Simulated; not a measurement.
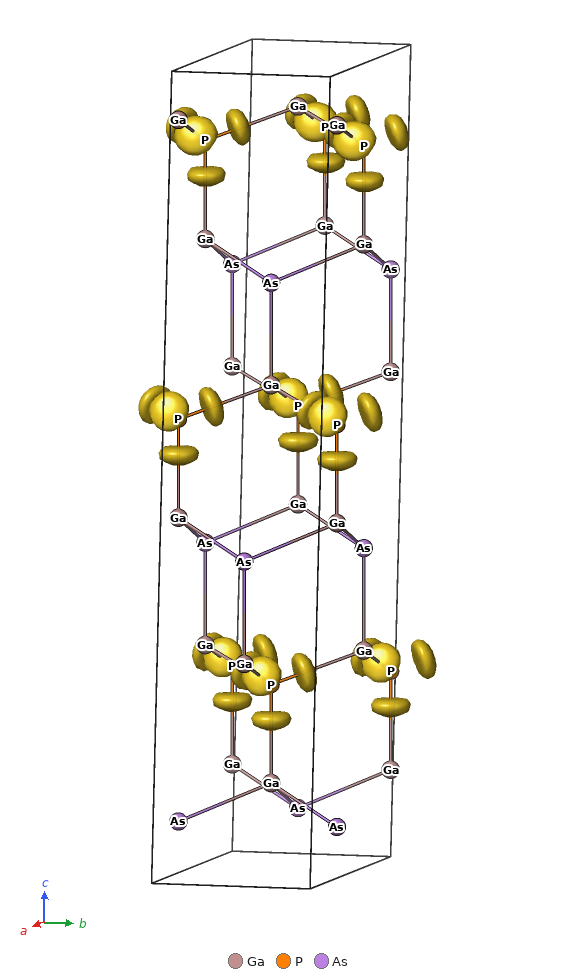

The picture shows: Ga$_{2}$AsP. Isosurface of the electron localisation function at 0.85 (yellow), seen slightly off an axis. Only the valence region is drawn (cores and ρ < 0.01 e/Å³ removed). Sticks mark near contacts.

Space group Cm; a cell that goes back to a database of computed crystals (as listed there, or changed since), not necessarily the ambient phase; not relaxed (largest force 1.0 eV/Å).

Theory: DFT PBEsol, scalar-relativistic, plane waves, PAW.

In a PAW calculation such maps are meaningful between the atoms, not at the nuclei.

Describe the localisation domains.

Answer. At this value the surface marks out 24 lobes of the valence shell of P pointing towards Ga (polar bonds), counted in one cell of 24 atoms. Any copies at cell faces, edges or corners count once. Along the contacts the grid gives the following. Ga–P (2.36 Å): the ELF peaks at about 0.90 in the valence shell of P, 0.7 Å from its nucleus, and is about 0.75 at the midpoint. Ga–As (2.42 Å): the ELF peaks at about 0.80 between the atoms: localised, covalent bonding.

The PBEsol single point behind this (12 atoms in its input) took 27 s on 2 threads of Intel Xeon 6975P-C (Granite Rapids), with a peak memory of 1 GiB. Launch command: `dft run input.yaml --threads 2 --pin off --max-ram 5120MiB --backend cpu --events-out ev --progress --plain --runs-dir out`. The host was shared, so the time is rough. The program was a development build.
